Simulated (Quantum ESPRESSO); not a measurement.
# Single-point calculation, with input and output: Ni

System: Ni (Fm-3m, 1 atom in the cell).
Method: Kohn-Sham DFT of a periodic cell, PBEsol, GBRV 1.5 PBEsol, spin-polarised (Quantum ESPRESSO 7.5).

The structure derives from a Materials Project entry. The volume is scaled by 0.94.

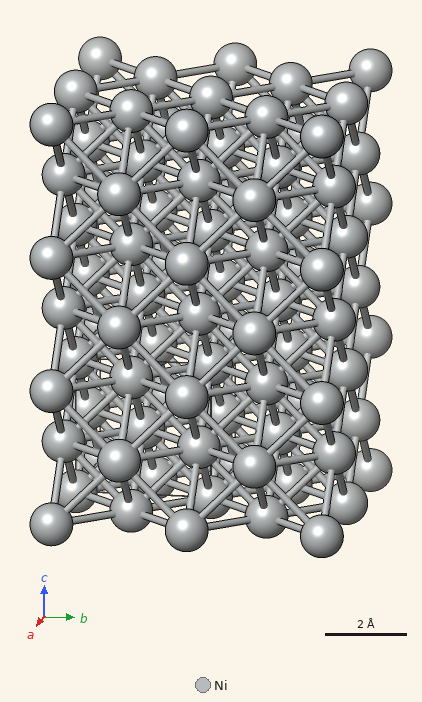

**Figure 1.** The structure (ball-and-stick view of the cell 4 times as large as that of the calculation, set on its symmetry axes, repeated 2 × 2 × 3, seen slightly off an axis). An atom can appear more than once, as a periodic image. Near neighbours in the periodic cell (some may lie outside the picture): Ni has 12 Ni at 2.41 Å.

**Summary**

| quantity | value |
| --- | --- |
| outcome | converged |
| space group (tolerance 0.01 Å) | Fm-3m (225) |
| electrons treated | 18 |
| free energy | −4667.9372 eV |
| Fermi energy | 20.034 eV |
| gap on the k-point mesh | none (metallic) |
| net moment of the cell | 0.63 μB |
| integrated absolute moment | 0.71 μB |
| pressure | 13.24 GPa |
| largest force (length of the vector) | under 0.001 eV/Å |
| hardware | 2 threads of Arm Neoverse V1, 24 GiB of memory available, shared host |
| wall time | 7 s (CPU time 14 s) |
| peak memory | 0.12 GiB |

**Remarks**

The cell is under a pressure of 13.2 GPa at this level, so it is not at its equilibrium volume.

**Input file**
```
&CONTROL
  calculation = 'scf'
  prefix = 'pwscf'
  outdir = './tmp'
  pseudo_dir = './pseudo'
  tprnfor = .true.
  tstress = .true.
  disk_io = 'nowf'
/
&SYSTEM
  ibrav = 0
  nat = 1
  ntyp = 1
  ecutwfc = 45
  ecutrho = 360
  nbnd = 18
  occupations = 'smearing'
  smearing = 'fd'
  degauss = 0.00367493
  nspin = 2
  starting_magnetization(1) = 0.0556
/
&ELECTRONS
  conv_thr = 2d-10
  electron_maxstep = 120
  mixing_beta = 0.3
/
ATOMIC_SPECIES
Ni    58.6934 ni_pbesol_v1.4.uspp.F.UPF
CELL_PARAMETERS angstrom
   0.0000000000    1.7021023080    1.7021023080
   1.7021023080    0.0000000000    1.7021023080
   1.7021023080    1.7021023080    0.0000000000
ATOMIC_POSITIONS crystal
Ni     0.0000000000    0.0000000000    0.0000000000
K_POINTS automatic
13 13 13 0 0 0
```

Command:
```bash
OMP_NUM_THREADS=1 mpirun -n 2 pw.x -nk 2 -in pw.in > pw.out
```

**What the program printed**
```
This program is part of the open-source Quantum ESPRESSO suite
     for quantum simulation of materials; please cite
         "P. Giannozzi et al., J. Phys.:Condens. Matter 21 395502 (2009);
         "P. Giannozzi et al., J. Phys.:Condens. Matter 29 465901 (2017);
         "P. Giannozzi et al., J. Chem. Phys. 152 154105 (2020);
          URL
     in publications or presentations arising from this work. More details at

     Message from routine setup:
     using ibrav=0 with symmetry is DISCOURAGED, use correct ibrav instead

     K-points division:     npool     =       2
     Subspace diagonalization in iterative solution of the eigenvalue problem:
     a serial algorithm will be used

     G-vector sticks info
     --------------------
     sticks:   dense  smooth     PW     G-vecs:    dense   smooth      PW
     Sum         511     253     85                 7727     2733     537

     Using Slab Decomposition

     bravais-lattice index     =            0
     lattice parameter (alat)  =       4.5488  a.u.
     unit-cell volume          =      66.5554 (a.u.)^3
     number of atoms/cell      =            1
     number of atomic types    =            1
     number of electrons       =        18.00
     number of Kohn-Sham states=           18
     kinetic-energy cutoff     =      45.0000  Ry
     charge density cutoff     =     360.0000  Ry
     scf convergence threshold =      2.0E-10
     mixing beta               =       0.3000
     number of iterations used =            8  plain     mixing
     Exchange-correlation= SLA  PW   PSX  PSC
                           (   1   4  10   8   0   0   0)

     celldm(1)=   4.548828  celldm(2)=   0.000000  celldm(3)=   0.000000
     celldm(4)=   0.000000  celldm(5)=   0.000000  celldm(6)=   0.000000

     crystal axes: (cart. coord. in units of alat)
               a(1) = (   0.000000   0.707107   0.707107 )
               a(2) = (   0.707107   0.000000   0.707107 )
               a(3) = (   0.707107   0.707107   0.000000 )

     reciprocal axes: (cart. coord. in units 2 pi/alat)
               b(1) = ( -0.707107  0.707107  0.707107 )
               b(2) = (  0.707107 -0.707107  0.707107 )
               b(3) = (  0.707107  0.707107 -0.707107 )

     PseudoPot. # 1 for Ni read from file:
     ni_pbesol_v1.4.uspp.F.UPF
     Pseudo is Ultrasoft + core correction, Zval = 18.0
     Generated by new atomic code, or converted to UPF format
     Using radial grid of  865 points,  6 beta functions with:
                l(1) =   0
                l(2) =   0
                l(3) =   1
                l(4) =   1
                l(5) =   2
                l(6) =   2
     Q(r) pseudized with 10 coefficients,  rinner =    0.980   0.980   0.980
                                                       0.980   0.980

     atomic species   valence    mass     pseudopotential
     Ni               18.00    58.69340     Ni( 1.00)

     Starting magnetic structure
     atomic species   magnetization
     Ni              0.056

     48 Sym. Ops., with inversion, found

   Cartesian axes

     site n.     atom                  positions (alat units)
         1        Ni     tau(   1) = (   0.0000000   0.0000000   0.0000000  )

     number of k points=    84  Fermi-Dirac smearing, width (Ry)=  0.0037
                       cart. coord. in units 2pi/alat
        k(    1) = (   0.0000000   0.0000000   0.0000000), wk =   0.0004552
        k(    2) = (   0.0543928   0.0543928  -0.0543928), wk =   0.0036413
        k(    3) = (   0.1087857   0.1087857  -0.1087857), wk =   0.0036413
        k(    4) = (   0.1631785   0.1631785  -0.1631785), wk =   0.0036413
        k(    5) = (   0.2175713   0.2175713  -0.2175713), wk =   0.0036413
        k(    6) = (   0.2719641   0.2719641  -0.2719641), wk =   0.0036413
        k(    7) = (   0.3263570   0.3263570  -0.3263570), wk =   0.0036413
        k(    8) = (   0.1087857  -0.0000000   0.0000000), wk =   0.0027310
        k(    9) = (   0.1631785   0.0543928  -0.0543928), wk =   0.0109240
        k(   10) = (   0.2175713   0.1087857  -0.1087857), wk =   0.0109240
        k(   11) = (   0.2719641   0.1631785  -0.1631785), wk =   0.0109240
        k(   12) = (   0.3263570   0.2175713  -0.2175713), wk =   0.0109240
        k(   13) = (   0.3807498   0.2719641  -0.2719641), wk =   0.0109240
        k(   14) = (  -0.2719641  -0.3807498   0.3807498), wk =   0.0109240
        k(   15) = (  -0.2175713  -0.3263570   0.3263570), wk =   0.0109240
        k(   16) = (  -0.1631785  -0.2719641   0.2719641), wk =   0.0109240
        k(   17) = (  -0.1087857  -0.2175713   0.2175713), wk =   0.0109240
        k(   18) = (  -0.0543928  -0.1631785   0.1631785), wk =   0.0109240
        k(   19) = (   0.0000000  -0.1087857   0.1087857), wk =   0.0054620
        k(   20) = (   0.2175713  -0.0000000   0.0000000), wk =   0.0027310
        k(   21) = (   0.2719641   0.0543928  -0.0543928), wk =   0.0109240
        k(   22) = (   0.3263570   0.1087857  -0.1087857), wk =   0.0109240
        k(   23) = (   0.3807498   0.1631785  -0.1631785), wk =   0.0109240
        k(   24) = (   0.4351426   0.2175713  -0.2175713), wk =   0.0109240
        k(   25) = (  -0.2175713  -0.4351426   0.4351426), wk =   0.0109240
        k(   26) = (  -0.1631785  -0.3807498   0.3807498), wk =   0.0109240
        k(   27) = (  -0.1087857  -0.3263570   0.3263570), wk =   0.0109240
        k(   28) = (  -0.0543928  -0.2719641   0.2719641), wk =   0.0109240
        k(   29) = (   0.0000000  -0.2175713   0.2175713), wk =   0.0054620
        k(   30) = (   0.3263570  -0.0000000   0.0000000), wk =   0.0027310
        k(   31) = (   0.3807498   0.0543928  -0.0543928), wk =   0.0109240
        k(   32) = (   0.4351426   0.1087857  -0.1087857), wk =   0.0109240
        k(   33) = (   0.4895355   0.1631785  -0.1631785), wk =   0.0109240
        k(   34) = (  -0.1631785  -0.4895355   0.4895355), wk =   0.0109240
        k(   35) = (  -0.1087857  -0.4351426   0.4351426), wk =   0.0109240
        k(   36) = (  -0.0543928  -0.3807498   0.3807498), wk =   0.0109240
        k(   37) = (   0.0000000  -0.3263570   0.3263570), wk =   0.0054620
        k(   38) = (   0.4351426  -0.0000000   0.0000000), wk =   0.0027310
        k(   39) = (   0.4895355   0.0543928  -0.0543928), wk =   0.0109240
        k(   40) = (   0.5439283   0.1087857  -0.1087857), wk =   0.0109240
        k(   41) = (  -0.1087857  -0.5439283   0.5439283), wk =   0.0109240
        k(   42) = (  -0.0543928  -0.4895355   0.4895355), wk =   0.0109240
        k(   43) = (   0.0000000  -0.4351426   0.4351426), wk =   0.0054620
        k(   44) = (   0.5439283  -0.0000000   0.0000000), wk =   0.0027310
        k(   45) = (   0.5983211   0.0543928  -0.0543928), wk =   0.0109240
        k(   46) = (  -0.0543928  -0.5983211   0.5983211), wk =   0.0109240
        k(   47) = (   0.0000000  -0.5439283   0.5439283), wk =   0.0054620
        k(   48) = (   0.6527140  -0.0000000   0.0000000), wk =   0.0027310
        k(   49) = (   0.0000000  -0.6527140   0.6527140), wk =   0.0054620
        k(   50) = (   0.2175713   0.1087857   0.0000000), wk =   0.0109240
        k(   51) = (   0.2719641   0.1631785  -0.0543928), wk =   0.0218480
        k(   52) = (   0.3263570   0.2175713  -0.1087857), wk =   0.0218480
        k(   53) = (   0.3807498   0.2719641  -0.1631785), wk =   0.0218480
        k(   54) = (  -0.2719641  -0.3807498   0.4895355), wk =   0.0218480
        k(   55) = (   0.3263570   0.1087857   0.0000000), wk =   0.0109240
        k(   56) = (   0.3807498   0.1631785  -0.0543928), wk =   0.0218480
        k(   57) = (   0.4351426   0.2175713  -0.1087857), wk =   0.0218480
        k(   58) = (  -0.2175713  -0.4351426   0.5439283), wk =   0.0218480
        k(   59) = (  -0.1631785  -0.3807498   0.4895355), wk =   0.0218480
        k(   60) = (  -0.1087857  -0.3263570   0.4351426), wk =   0.0218480
        k(   61) = (  -0.0543928  -0.2719641   0.3807498), wk =   0.0218480
        k(   62) = (   0.0000000  -0.2175713   0.3263570), wk =   0.0109240
        k(   63) = (   0.4351426   0.1087857   0.0000000), wk =   0.0109240
        k(   64) = (   0.4895355   0.1631785  -0.0543928), wk =   0.0218480
        k(   65) = (  -0.1631785  -0.4895355   0.5983211), wk =   0.0218480
        k(   66) = (  -0.1087857  -0.4351426   0.5439283), wk =   0.0218480
        k(   67) = (  -0.0543928  -0.3807498   0.4895355), wk =   0.0218480
        k(   68) = (   0.0000000  -0.3263570   0.4351426), wk =   0.0109240
        k(   69) = (   0.5439283   0.1087857   0.0000000), wk =   0.0109240
        k(   70) = (  -0.1087857  -0.5439283   0.6527140), wk =   0.0218480
        k(   71) = (  -0.0543928  -0.4895355   0.5983211), wk =   0.0218480
        k(   72) = (   0.0000000  -0.4351426   0.5439283), wk =   0.0109240
        k(   73) = (  -0.0543928  -0.5983211   0.7071068), wk =   0.0109240
        k(   74) = (   0.0000000  -0.5439283   0.6527140), wk =   0.0109240
        k(   75) = (   0.4351426   0.2175713   0.0000000), wk =   0.0109240
        k(   76) = (  -0.2175713  -0.4351426   0.6527140), wk =   0.0218480
        k(   77) = (  -0.1631785  -0.3807498   0.5983211), wk =   0.0218480
        k(   78) = (  -0.1631785  -0.4895355   0.7071068), wk =   0.0109240
        k(   79) = (  -0.1087857  -0.4351426   0.6527140), wk =   0.0218480
        k(   80) = (  -0.0543928  -0.3807498   0.5983211), wk =   0.0218480
        k(   81) = (   0.0000000  -0.3263570   0.5439283), wk =   0.0109240
        k(   82) = (  -0.0543928  -0.4895355   0.7071068), wk =   0.0109240
        k(   83) = (   0.0000000  -0.4351426   0.6527140), wk =   0.0109240
        k(   84) = (  -0.0543928  -0.3807498   0.7071068), wk =   0.0109240

     Dense  grid:     7727 G-vectors     FFT dimensions: (  27,  27,  27)

     Smooth grid:     2733 G-vectors     FFT dimensions: (  20,  20,  20)

     Check: negative core charge=   -0.000008
     Generating pointlists ...
     new r_m :   0.4125 (alat units)  1.8764 (a.u.) for type    1

     Initial potential from superposition of free atoms

     starting charge      16.0000, renormalised to      18.0000
     Starting wfcs are   13 randomized atomic wfcs +    5 random wfcs

     Self-consistent Calculation

     iteration #  1     ecut=    45.00 Ry     beta= 0.30
     Davidson diagonalization with overlap
     ethr =  1.00E-02,  avg # of iterations =  5.3

     total energy              =    -337.49833107 Ry
     estimated scf accuracy    <      28.85545800 Ry

     total magnetization       =     0.18 Bohr mag/cell
     absolute magnetization    =     0.20 Bohr mag/cell

     iteration #  2     ecut=    45.00 Ry     beta= 0.30
     Davidson diagonalization with overlap
     ethr =  1.00E-02,  avg # of iterations =  2.3

     total energy              =    -342.97785090 Ry
     estimated scf accuracy    <       0.53003700 Ry

     total magnetization       =     0.53 Bohr mag/cell
     absolute magnetization    =     0.59 Bohr mag/cell

     iteration #  3     ecut=    45.00 Ry     beta= 0.30
     Davidson diagonalization with overlap
     ethr =  2.94E-03,  avg # of iterations =  1.2

     total energy              =    -343.07950469 Ry
     estimated scf accuracy    <       0.02782266 Ry

     total magnetization       =     0.65 Bohr mag/cell
     absolute magnetization    =     0.72 Bohr mag/cell

     iteration #  4     ecut=    45.00 Ry     beta= 0.30
     Davidson diagonalization with overlap
     ethr =  1.55E-04,  avg # of iterations =  2.3

     total energy              =    -343.08432913 Ry
     estimated scf accuracy    <       0.01444477 Ry

     total magnetization       =     0.62 Bohr mag/cell
     absolute magnetization    =     0.69 Bohr mag/cell

     iteration #  5     ecut=    45.00 Ry     beta= 0.30
     Davidson diagonalization with overlap
     ethr =  8.02E-05,  avg # of iterations =  1.8

     total energy              =    -343.08707343 Ry
     estimated scf accuracy    <       0.00023790 Ry

     total magnetization       =     0.63 Bohr mag/cell
     absolute magnetization    =     0.71 Bohr mag/cell

     iteration #  6     ecut=    45.00 Ry     beta= 0.30
     Davidson diagonalization with overlap
     ethr =  1.32E-06,  avg # of iterations =  2.3

     total energy              =    -343.08703738 Ry
     estimated scf accuracy    <       0.00014274 Ry

     total magnetization       =     0.63 Bohr mag/cell
     absolute magnetization    =     0.71 Bohr mag/cell

     iteration #  7     ecut=    45.00 Ry     beta= 0.30
     Davidson diagonalization with overlap
     ethr =  7.93E-07,  avg # of iterations =  1.0

     total energy              =    -343.08705718 Ry
     estimated scf accuracy    <       0.00000107 Ry

     total magnetization       =     0.63 Bohr mag/cell
     absolute magnetization    =     0.71 Bohr mag/cell

     iteration #  8     ecut=    45.00 Ry     beta= 0.30
     Davidson diagonalization with overlap
     ethr =  5.93E-09,  avg # of iterations =  2.0

     total energy              =    -343.08705739 Ry
     estimated scf accuracy    <       0.00000028 Ry

     total magnetization       =     0.63 Bohr mag/cell
     absolute magnetization    =     0.71 Bohr mag/cell

     iteration #  9     ecut=    45.00 Ry     beta= 0.30
     Davidson diagonalization with overlap
     ethr =  1.54E-09,  avg # of iterations =  1.0

     total energy              =    -343.08705747 Ry
     estimated scf accuracy    <       0.00000002 Ry

     total magnetization       =     0.63 Bohr mag/cell
     absolute magnetization    =     0.71 Bohr mag/cell

     iteration # 10     ecut=    45.00 Ry     beta= 0.30
     Davidson diagonalization with overlap
     ethr =  1.12E-10,  avg # of iterations =  1.0

     total energy              =    -343.08705749 Ry
     estimated scf accuracy    <       0.00000001 Ry

     total magnetization       =     0.63 Bohr mag/cell
     absolute magnetization    =     0.71 Bohr mag/cell

     iteration # 11     ecut=    45.00 Ry     beta= 0.30
     Davidson diagonalization with overlap
     ethr =  5.61E-11,  avg # of iterations =  1.2

     Magnetic moment per site  (integrated on atomic sphere of radius R)
     atom   1 (R=0.412)  charge= 16.6210  magn=  0.6640

     End of self-consistent calculation

     Number of k-points >= 100: set verbosity='high' to print the bands.

     the Fermi energy is    20.0336 ev

!    total energy              =    -343.08705750 Ry
     estimated scf accuracy    <          1.9E-10 Ry
     smearing contrib. (-TS)   =      -0.00087270 Ry
     internal energy E=F+TS    =    -343.08618481 Ry

     The total energy is F=E-TS. E is the sum of the following terms:
     one-electron contribution =    -179.51581104 Ry
     hartree contribution      =     102.60179968 Ry
     xc contribution           =     -35.25471850 Ry
     ewald contribution        =    -230.91745494 Ry

     total magnetization       =     0.63 Bohr mag/cell
     absolute magnetization    =     0.71 Bohr mag/cell

     convergence has been achieved in  11 iterations

     Forces acting on atoms (cartesian axes, Ry/au):

     atom    1 type  1   force =     0.00000000    0.00000000    0.00000000

     Total force =     0.000000     Total SCF correction =     0.000000

     Computing stress (Cartesian axis) and pressure

          total   stress  (Ry/bohr**3)                   (kbar)     P=      132.43
   0.00090025   0.00000000   0.00000000          132.43        0.00        0.00
   0.00000000   0.00090025   0.00000000            0.00      132.43        0.00
   0.00000000   0.00000000   0.00090025            0.00        0.00      132.43

=------------------------------------------------------------------------------=
   JOB DONE.
=------------------------------------------------------------------------------=
```

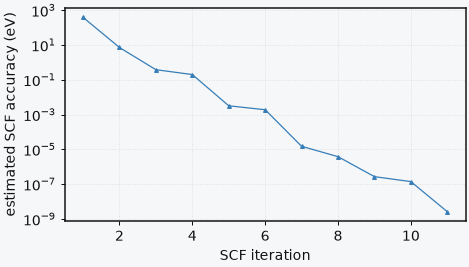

**Figure 2.** Convergence of the self-consistent field: estimated SCF accuracy against the iteration. The field takes 11 iterations in all.
